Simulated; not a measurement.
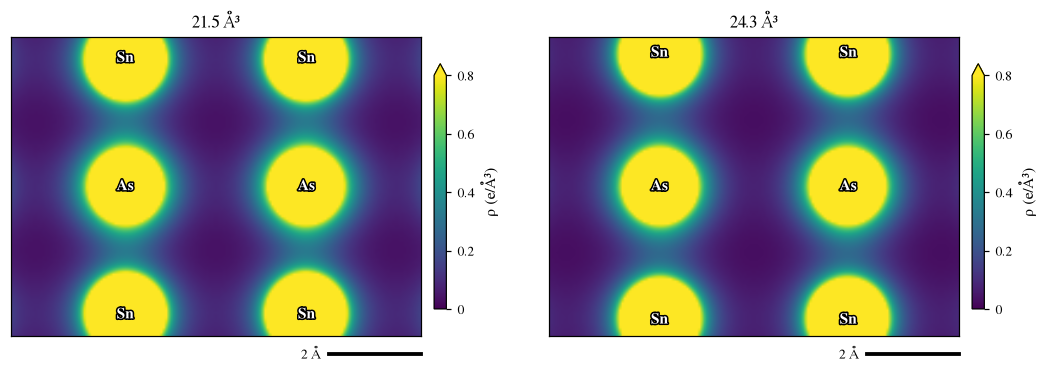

SnAs. The valence electron density of cells scaled evenly to different volumes (given per atom above each panel), on the (011̄) plane of each (indices in the axes of the cell below), at one length scale and on one colour scale.

Method: Kohn-Sham DFT of a periodic cell, LDA, built-in PAW.

In a PAW calculation such maps are meaningful between the atoms, not at the nuclei.

The largest cell:

```yaml
crystal:
  lattice:
    - [0.00000, 2.89621, 2.89621]
    - [2.89621, 0.00000, 2.89621]
    - [2.89621, 2.89621, 0.00000]
  atoms:
    - { symbol: Sn, position: [0.00000, 0.00000, 0.00000] }
    - { symbol: As, position: [0.50000, 0.50000, 0.50000] }
```

| volume (Å³/atom) | Sn–As contact in the plane (Å) | ρ at its midpoint (e/Å³) | pressure (GPa) | 
| --- | --- | --- | --- |
| 21.54 | 2.783 | 0.327 | 4.9 | 
| 23.84 | 2.878 | ? | ? | 
| 24.29 | 2.896 | 0.274 | −4.2 | 

> What values belong in the row with question marks?

Over the known rows ln ρ falls by 1.56 per Å of Sn–As distance (the line through the two), which gives 0.282 e/Å³ at 2.878 Å; the calculation gives 0.282 e/Å³. For the pressure, a straight line in volume between the neighbouring rows gives −2.7 GPa; the calculation gives −3.0.

Time and hardware: 3 timed runs behind this (LDA single point; inputs of 2 atoms) needed 1.2 to 1.3 s of wall time each, on 2 threads of Arm Neoverse V1. Launch command: `dft run input.yaml --threads 2 --pin off --max-ram 5120MiB --backend cpu --events-out ev --progress --plain --runs-dir out`. The hosts were shared, so the times are rough. The program was a development build.
